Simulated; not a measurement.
# Energy of SnSe along a shift of atoms along one path

System: SnSe (4 atoms in the cell).
Method: DFT r2SCAN, scalar-relativistic, plane waves, PAW, no spin polarisation.

The 7 runs differ only in the geometry, by a shift of atoms along one path in a fixed cell. The shift s is measured from run 4: Sn1 moves along the Cartesian direction (0.00, 0.00, −1.00). The structure derives from a Materials Project entry.

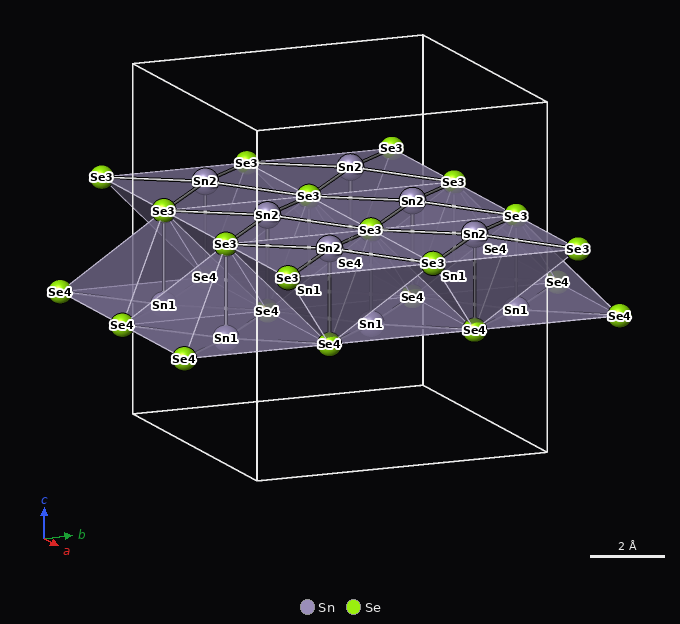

Figure 1. The structure of run 4 (polyhedral view of the 2 × 2 repeat of the cell, with the vacuum cut short, seen slightly off an axis; polyhedra are completed across the faces of the cell; atoms are numbered from 1 in the order of the input).

**Input of run 4**
```yaml
crystal:
  lattice:
    - [4.2860948229, 0.0, 0.0]
    - [0.0, 4.2860948229, 0.0]
    - [0.0, 0.0, 10.9898489716]
  atoms:
    - { symbol: Sn, position: [0.5, 0.0, 0.3759436796] }
    - { symbol: Sn, position: [0.0, 0.5, 0.6286059735] }
    - { symbol: Se, position: [0.5, 0.0, 0.6150878825] }
    - { symbol: Se, position: [0.0, 0.5, 0.3849121175] }
basis:
  ecutwfc: 500
kpoints:
  mp_grid: { grid: [6, 6, 4] }
hamiltonian:
  xc: r2scan
scf:
  occupations: { method: gaussian, width: 0.05 }
output:
  forces: true
  stress: true
  eigenvalues: true
```

Command:
```bash
dft run input.yaml --threads 1 --pin off --max-ram 2560MiB --backend cpu --events-out ev --progress --plain --runs-dir out
```

Lattice vectors (Å) and fractional positions of run 4:
```
   4.286095    0.000000    0.000000
   0.000000    4.286095    0.000000
   0.000000    0.000000   10.989849
Sn  0.500000  0.000000  0.375944
Sn  0.000000  0.500000  0.628606
Se  0.500000  0.000000  0.615088
Se  0.000000  0.500000  0.384912
```

Run 3 differs from it as follows:
```diff
-    - { symbol: Sn, position: [0.5, 0.0, 0.3759436796] }
+    - { symbol: Sn, position: [0.5, 0.0, 0.3804933326] }
```

**Results, with one run withheld**

```csv
run,shift s of Sn1 (Å),"free energy per atom, from the lowest run given (meV)",pressure (GPa),gap on the mesh (eV),force along the path (eV/Å)
1,−0.1500,40.84,1.39,1.55,1.938
2,−0.1000,20.56,0.98,1.63,1.323
3,−0.0500,?,?,?,?
4,0.0000,0.14,0.28,1.74,0.365
5,0.1000,0.00,−0.29,1.69,−0.314
6,0.1500,5.60,−0.54,1.60,−0.574
7,0.2000,14.16,−0.77,1.44,−0.790
```

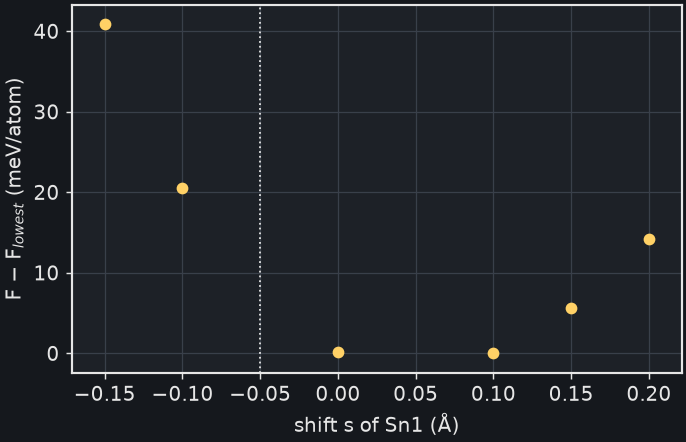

Figure 2. Free energy per atom of the runs given; the dotted line marks run 3.

Fit the runs given and predict run 3.

A cubic polynomial in the coordinate, fitted to the 6 runs given, misses them by at most 0.13 meV per atom. With x = s − 0.0333, it reads F = −1.9507 − 27.589 x + 923.41 x² − 1079 x³ (meV per atom). At run 3 it gives 7.38 meV per atom, and the run itself gives 7.37. The slope of the fit gives a force −dF/ds of 0.816 eV/Å along the path (summed over the atoms that move), and the printed forces give 0.803 eV/Å. The fit has its minimum at s = 0.0487 Å. The gap on the mesh lies between 1.44 eV (run 7) and 1.74 eV (run 4); run 3 has 1.69 eV. These are gaps of this functional on this mesh, which can miss the band edges; they aren't the measured gap.

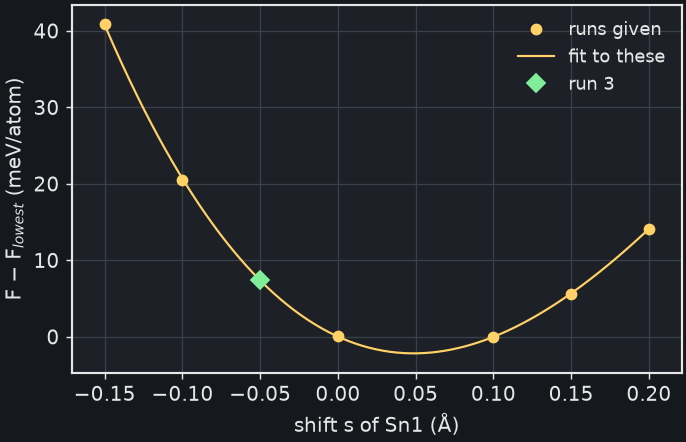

Figure 3. The fit and the withheld run.

**Output, shortened to warnings, some set-up lines, iterations and results (run 3)**
```
Basis set: ecut = 500 eV, 5113 PW (Γ), exchange–correlation on 128×128×324 points (64 copies of the dense FFT grid, shifted against one another)
Symmetry: 8 space group operations
k-points: 30 of 144 (time reversal used)
Initial density: superposition of atomic densities (neutral atoms: chi_scale 0, normalization atom), corrected by the library's trained network
[...]
SCF iter   1: F=—  HF=-23034.944391 eV  |F-HF|=—  |Δ(HF+E_count)|=         —  Δρ=3.77e-3  dr2=4.42e-2  dr2_τ=8.35e-3  ethr=1.77e-3  ⟨swp⟩=7.2  Hψ=4550  notcnv=0  defer=1
SCF iter   2: F=—  HF=-23034.960380 eV  |F-HF|=—  |Δ(HF+E_count)|=   1.60e-2  Δρ=1.62e-3  dr2=6.86e-3  dr2_τ=3.19e-4  ethr=7.37e-5  ⟨swp⟩=2.4  Hψ=2211  notcnv=0  defer=49
SCF iter   3: F=—  HF=-23034.962332 eV  |F-HF|=—  |Δ(HF+E_count)|=   1.95e-3  Δρ=8.66e-4  dr2=3.11e-3  dr2_τ=4.62e-5  ethr=1.14e-5  ⟨swp⟩=2.1  Hψ=1486  notcnv=0  defer=19
SCF iter   4: F=—  HF=-23034.962918 eV  |F-HF|=—  |Δ(HF+E_count)|=   5.86e-4  Δρ=3.70e-4  dr2=5.63e-4  dr2_τ=1.00e-5  ethr=5.19e-6  ⟨swp⟩=2.0  Hψ=1269  notcnv=0  defer=19
SCF iter   5: F=—  HF=-23034.963049 eV  |F-HF|=—  |Δ(HF+E_count)|=   1.31e-4  Δρ=9.16e-5  dr2=1.51e-5  dr2_τ=3.83e-7  ethr=9.38e-7  ⟨swp⟩=2.0  Hψ=1265  notcnv=0  defer=19
SCF iter   6: F=—  HF=-23034.963131 eV  |F-HF|=—  |Δ(HF+E_count)|=   8.21e-5  Δρ=2.33e-5  dr2=1.15e-6  dr2_τ=3.93e-8  ethr=2.52e-8  ⟨swp⟩=2.9  Hψ=1984  notcnv=0  defer=19
SCF iter   7: F=—  HF=-23034.963134 eV  |F-HF|=—  |Δ(HF+E_count)|=   2.46e-6  Δρ=7.84e-6  dr2=2.03e-7  dr2_τ=8.91e-9  ethr=1.92e-9  ⟨swp⟩=2.0  Hψ=1608  notcnv=0  defer=19
SCF iter   8: F=-23034.963134 eV  HF=-23034.963134 eV  |F-HF|=8.04e-9  |Δ(HF+E_count)|=   2.42e-7  Δρ=1.65e-6  dr2=7.47e-9  dr2_τ=2.26e-10  ethr=1.67e-10  ⟨swp⟩=9.3  Hψ=4665  …
SCF 1 converged in 8 iterations: F = -23034.963134 eV  dr2 = 7.47e-9
SCF converged after 8 iterations
Free energy (F): -23034.963134 eV
Harris-Foulkes:  -23034.963134 eV  (|F-HF|=8.04e-9)
Internal energy: -23034.963134 eV  (E = F + TS)
E sigma→0 (E₀):  -23034.963134 eV
Fermi energy:    3.209594 eV
--- Per-component energies (eV) ---
  E_band       = -1359.217260
  E_kinetic    = 607.813765
  E_local      = -16674.779551  (includes V_loc(G=0)·N_el)
  E_nonlocal   = -1257.451011
  E_hartree    = 8332.927880
  E_xc         = -947.726532
  E_vxc        = -422.232847  (∫ρ·V_xc dr)
  E_paw        = -12161.373261  (= ΣΔE_a)
  E_vpaw       = -302.388335  (= ΣTr[D̂ρ^β])
  E_aug_tail   = -0.000415  (compensation charges beyond the density's cutoff)
  E_vtau       = 23.971780  (kinetic-family band-sum trace: ∫τ·v_τ [+ j·A + Jᵃ·Aᵃ] dr)
  E_ewald      = -932.315106
  E_core_change = -2.058901  (= ΣΔE_core)
  E_smearing   = -0.000000  (= −TS)
  E_closure    = 0.000000  (closes the sum)
  Σ components = -23034.963134   (vs F -23034.963134, Δ=0.00e0)
--- Forces (eV/Å), atoms counted from 1 ---
  atom   1  Sn    -0.00000000    -0.00000000    -0.80332031
  atom   2  Sn    -0.00000000     0.00000000    -0.04550405
  atom   3  Se     0.00000000     0.00000000     0.73234157
  atom   4  Se     0.00000000    -0.00000000     0.11647691
  max |Σ_I F_I| component: 5.88e-6 eV/Å
--- Stress (GPa, compression-positive) ---
        0.218376      -0.000000       0.000000
       -0.000000       0.218376      -0.000000
        0.000000      -0.000000       1.401708
  P = ⅓ Tr σ = 0.6128 GPa (6.128 kbar)
```

Run times: 7 timed runs behind this (r2SCAN single point; inputs of 4 atoms) needed 22 to 25 s of wall time each (median 23 s), on one thread of Intel Xeon Platinum 8488C (Sapphire Rapids). The hosts were shared, so the times are rough. The program was a development build.
